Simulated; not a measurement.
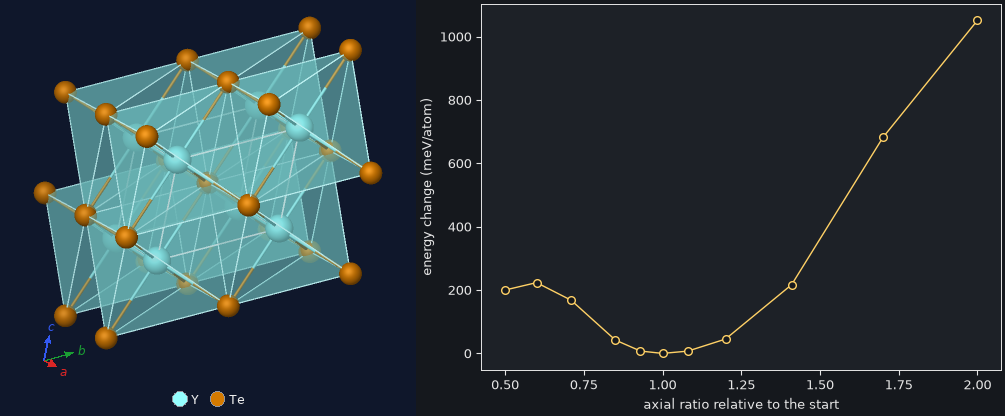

The picture above shows the energy change against relative axial ratio for YTe, space group Fm-3m (No. 225). The cell is drawn beside the plot.

Structure:
```yaml
crystal:
  lattice:
    - [0.00000, 3.04750, 3.04750]
    - [3.04750, 0.00000, 3.04750]
    - [3.04750, 3.04750, 0.00000]
  atoms:
    - { symbol: Y, position: [0.00000, 0.00000, 0.00000] }
    - { symbol: Te, position: [0.50000, 0.50000, 0.50000] }
```

Computed with an electronic-structure code: deformation of a crystal at fixed volume, lengths along the axis scaled against those across it, fractional coordinates fixed, by plane-wave density functional theory with PAW datasets, free energies less that of the undisturbed cell, pressure positive in compression; scalar-relativistic. Level: r2SCAN, no spin polarisation.

```json
{"setting": "wave cutoff", "value": "500 eV"}
{"setting": "k mesh", "value": "16×16×16"}
{"setting": "occupations", "value": "Gaussian"}
{"setting": "smearing width", "value": "0.15 eV"}
{"setting": "k shift", "value": "(0, 0, 0) (mesh steps)"}
{"setting": "start", "value": "as given"}
{"setting": "path", "value": "trigonal"}
{"setting": "axis direction", "value": "(0.5774, 0.5774, 0.5774) (Cartesian unit vector)"}
```

From this curve and the settings, what does the calculation give for the pressure at the same points?

The pressure goes from −2.629 GPa at relative axial ratio 0.50 to 0.911 GPa at 2.00, not monotonically, with a high of 2.455 GPa at 1.00, and changes sign near 0.65.

```
axial ratio relative to the start  pressure (GPa)
                             0.50          -2.629
                             0.60          -0.997
                             0.71           1.065
                             0.85           2.177
                             0.93           2.404
                             1.00           2.455
                             1.08           2.432
                             1.20           2.336
                             1.41           2.078
                             1.70           1.085
                             2.00           0.911
```

Note: reference crystal is not relaxed.

Run times: 11 of the runs behind this (r2SCAN single point; inputs of 2 atoms) needed 19 to 63 s of wall time each (median 47 s), on one thread of Arm Neoverse V2. Launch command: `dft run input.yaml --threads 1 --pin off --max-ram 2560MiB --backend cpu --events-out ev --progress --plain --runs-dir out`. The hosts were shared with other jobs. The program was a development build.
